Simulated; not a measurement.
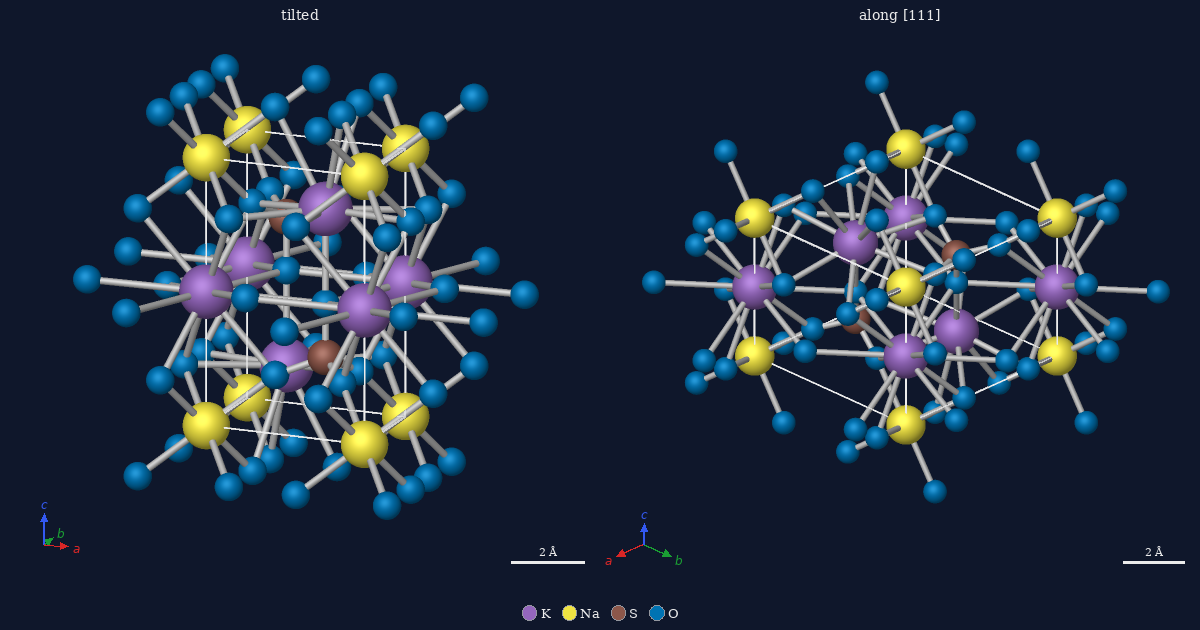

This ball-and-stick model is shown slightly off an axis and along [111]. Thin lines show the conventional unit cell, with boundary atoms drawn in all their periodic places. Some atoms of the next cells are drawn as well. Cell: a = 5.765 Å, b = 5.765 Å, c = 7.412 Å, α = 90.00°, β = 90.00°, γ = 120.00°.

Notes on the structure:

- Chemical formula K3NaS2O8.
- Symmetry: P-3m1 (No. 164), primitive hexagonal lattice.
- With Z = 1, the cell contains 3 K, 1 Na, 2 S, 8 O.
- Counting contacts within bonding distance, the coordination numbers are K 10 to 12 (mean 10.7), Na 6, S 4 and O 5 to 6 (mean 5.8).

Provenance: a structure listed in the Materials Project. The atoms were relaxed in a fixed cell with DFT, PBE, plane-wave PAW, scalar-relativistic, frozen cores.

Time and hardware: the run behind this (14 atoms in its input) took 18 s of wall time on one thread of AMD EPYC 9R14 (Zen 4), with a peak memory of 0.56 GiB. The host was shared, and the program was a development build.
